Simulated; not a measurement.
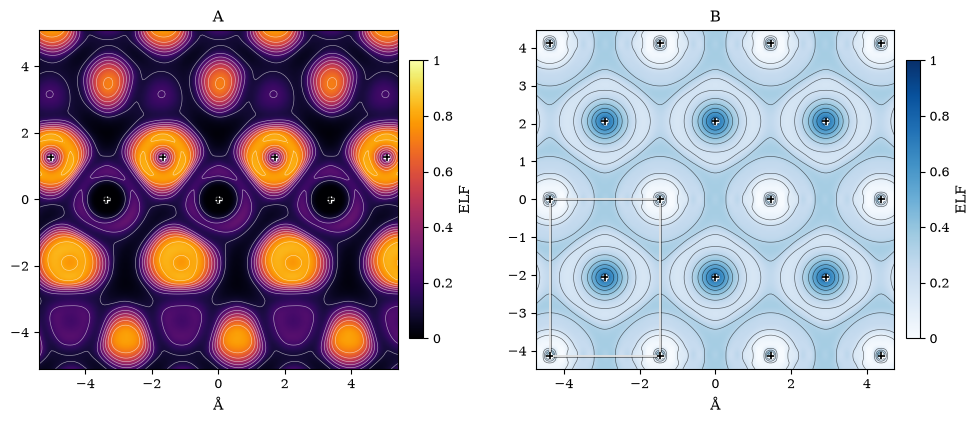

The electron localisation function of 2 systems, each on a plane through atoms (crosses mark nuclei in the plane).

All numbers below come from an electronic-structure code, DFT PBE, scalar-relativistic, plane waves, PAW.

System 1: In2O3 (amorphous cell), the (101) plane of the calculation cell. 

System 2: GaNi, the (101) plane of the conventional cell. Space group Pm-3m; computed without spin polarisation.

```cif
data_structure
_symmetry_space_group_name_H-M 'P 1'
_symmetry_Int_Tables_number 1
_cell_length_a 2.9178
_cell_length_b 2.9178
_cell_length_c 2.9178
_cell_angle_alpha 90.000
_cell_angle_beta 90.000
_cell_angle_gamma 90.000
_cell_volume 24.84
loop_
_atom_site_label
_atom_site_type_symbol
_atom_site_fract_x
_atom_site_fract_y
_atom_site_fract_z
_atom_site_occupancy
Ga1 Ga 0.00000 0.00000 0.00000 1
Ni1 Ni 0.50000 0.50000 0.50000 1
```

Match each panel to its system.

Panel A is system 1, In2O3: the plane holds In and O. In–O (2.10 Å): the ELF peaks at about 0.80 in the valence shell of O, 0.6 Å from its nucleus, and is about 0.15 at the midpoint (no shared electron pair shows on this line). Panel B is system 2, GaNi: the plane holds Ga and Ni. Ga–Ni (2.53 Å): the ELF is about 0.30 at the midpoint.

Wall times: PBE cell relaxation (2 atoms), 7.4 s on 2 threads of Intel Xeon Platinum 8375C (Ice Lake); PBE single point (10 atoms), 20 s on 2 threads of Arm Neoverse V2. Each time covers all that its run computed. The hosts were shared with other jobs. The program was a development build.
